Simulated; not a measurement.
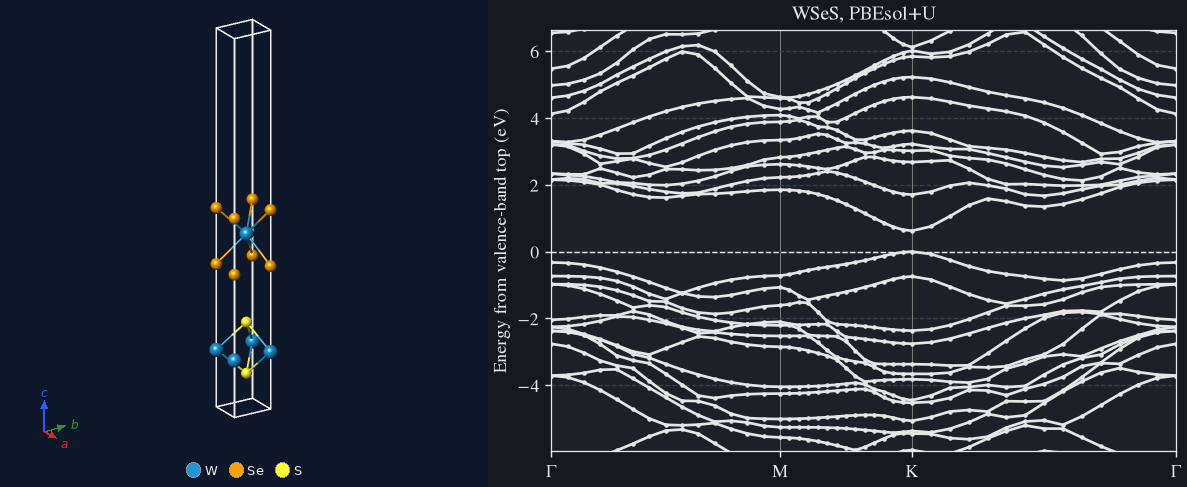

Band structure, beside the structure. Energies are counted from the top of the valence band.

Structure: a slab of WSeS, 6 atoms in the cell.

Level of theory: PBEsol, W d U = 3 eV, built-in PAW, no spin polarisation, no spin-orbit coupling, 9×9×2 k mesh, 420 eV cutoff, Fermi-Dirac smearing of 0.05 eV.

Q: Read off the fundamental gap and say whether it is direct.

A: A semiconductor. The gap along this path is 0.62 eV and direct: both edges lie at K.

Q: What are the direct gaps at Γ, K and M?

A: The direct gaps are 2.48 eV at Γ, 0.62 eV at K and 2.57 eV at M.

Q: How many bands meet at the valence-band top?

A: The top valence level at K is a single band, not degenerate (spin aside).

Q: How much do the top valence band and the lowest conduction band disperse along the path?

A: The top valence band spans 1.2 eV and the lowest conduction band 1.5 eV.

Spin-orbit coupling is left out, which matters for W and Se. The PAW data sets were made with another functional. The spacing between the layers, which shifts such gaps, was taken as given.

Run time: the PBEsol+U band structure behind this (6 atoms in its input) took 24 s of wall time on 2 threads of Intel Xeon 6975P-C (Granite Rapids), with a peak memory of 1.5 GiB. Launch command: `dft run input.yaml --threads 2 --pin off --max-ram 5632MiB --backend cpu --events-out ev --progress --plain --runs-dir out`. The host was shared, and the program was a development build.
